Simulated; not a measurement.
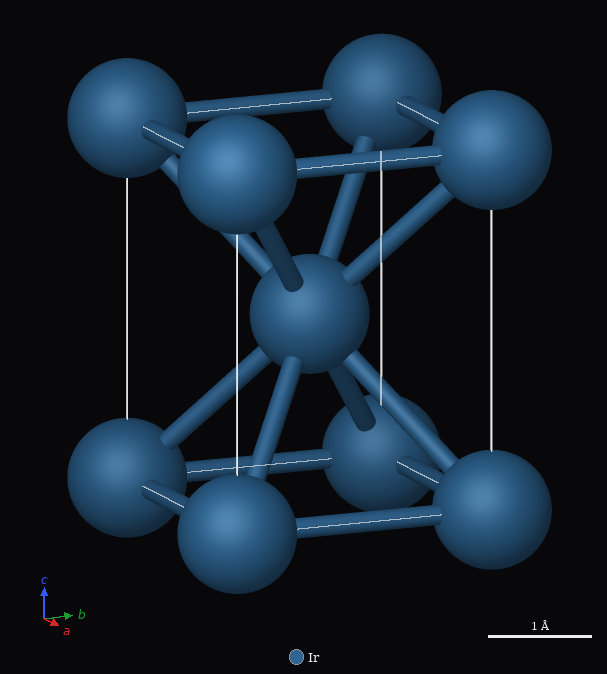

The image is a ball-and-stick drawing of a crystal, viewed slightly off an axis. The lines enclose the conventional unit cell; boundary atoms appear with their images.

Ir, space group I4/mmm (No. 139), a = 2.71 Å, b = 2.71 Å, c = 3.61 Å, α = 90.00°, β = 90.00°, γ = 90.00°.

Method: DFT PBE, scalar-relativistic, plane waves, PAW; E_cut = 420 eV, k-points about 0.13 Å⁻¹ apart, Gaussian smearing of 0.15 eV, no spin polarisation.

**How large a gap does the method give, if there is one?**

No gap: in this calculation bands cross the Fermi level.

**State the hydrostatic pressure.**

The computed pressure is 38.4 GPa (compressed: it would expand). The stress isn't hydrostatic: its largest component is 55.8 GPa in size.

Its origin is a structure as deposited in the Crystallography Open Database. The cell was then strained or its atoms displaced on purpose. It was the input of a calculation with the program.

At this level of theory the run's own cell isn't at rest (compressed, at 38 GPa), so its distances can differ from those at equilibrium, the more so the softer the solid.

Cost: the PBE single point behind this took 8.2 s of wall time on one thread of Arm Neoverse V1, with a peak memory of 0.4 GiB. The command was `dft run input.yaml --threads 1 --pin off --max-ram 2560MiB --backend cpu --events-out ev --progress --plain --runs-dir out`. The host was shared with other jobs. The program was a development build.
